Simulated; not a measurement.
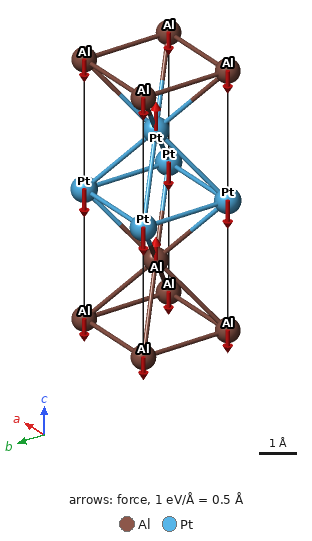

Starting geometry of crystalline AlPt (set up in P4/nmm) with the computed forces as red arrows. A ball-and-stick model of the cell of the calculation, seen from a free direction.

Case: superlattice of 2 and 2 planes along [0 0 1].

Method: DFT PBE, scalar-relativistic, plane waves, PAW.

Input
```yaml
crystal:
  lattice:
    - [2.8325161763, 0.0, 0.0]
    - [0.0, 2.8325161763, 0.0]
    - [0.0, 0.0, 8.0115655844]
  atoms:
    - { symbol: Al, position: [0.0, 0.0, 0.0] }
    - { symbol: Al, position: [0.5, 0.5, 0.25] }
    - { symbol: Pt, position: [0.0, 0.0, 0.5] }
    - { symbol: Pt, position: [0.5, 0.5, 0.75] }
basis:
  ecutwfc: 420
kpoints:
  mp_grid: { grid: [12, 12, 6] }
hamiltonian:
  xc: pbe
scf:
  occupations: { method: gaussian, width: 0.1 }
output:
  forces: true
  stress: true
  eigenvalues: true
  populations: true
relax:
  adjacent_minimum: "off"
  f_tol: 0.01
  max_steps: 45
  cell: { stress_tol: 0.05 }
```

Run as
```bash
dft run input.yaml --threads 2 --pin off --max-ram 5120MiB --backend cpu --events-out ev --progress --plain --runs-dir out
```

Q: What follows when this structure is relaxed?

A: It isn't relaxed: the largest force vector, on Pt atoms, is 1.76 eV/Å. The atoms end up moving mostly along the starting forces (cosine between the two patterns 1.00). The largest moves relative to the cell, 0.15 Å, are those of Pt3 and Pt4. Pt3 goes along −c. Largest moves by element: Pt 0.15 Å, Al 0.14 Å. The drawn cell changes as follows: a = b 2.833 → 2.861 Å (+1.0 %), c 8.012 → 7.607 Å (−5.1 %); the volume changes by −3.1 %. Among the contacts that change: Al1–Pt4 2.833 → 2.587 Å, Pt3–Pt4 2.833 → 2.986 Å, Al1–Al2 2.833 → 2.980 Å, Al1–Al1 2.833 → 2.861 Å. The space group stays P4/nmm (No. 129). The energy falls by 0.609 eV per cell of the calculation in 6 accepted moves (7 points after the start). Largest force component: 1.8 eV/Å at the start, 0.00081 eV/Å at the end. The pressure goes from −7.01 to 0.00 GPa. At 1 point the geometry stayed and the basis and grid were re-selected for the new cell (energy shift of 0.5 meV per cell of the calculation at most each time). The run took 46 s on 2 threads of Intel(R) Xeon(R) Platinum 8259CL CPU @ 2.50GHz (Skylake/Cascade Lake) (shared host), peak memory 0.51 GiB.
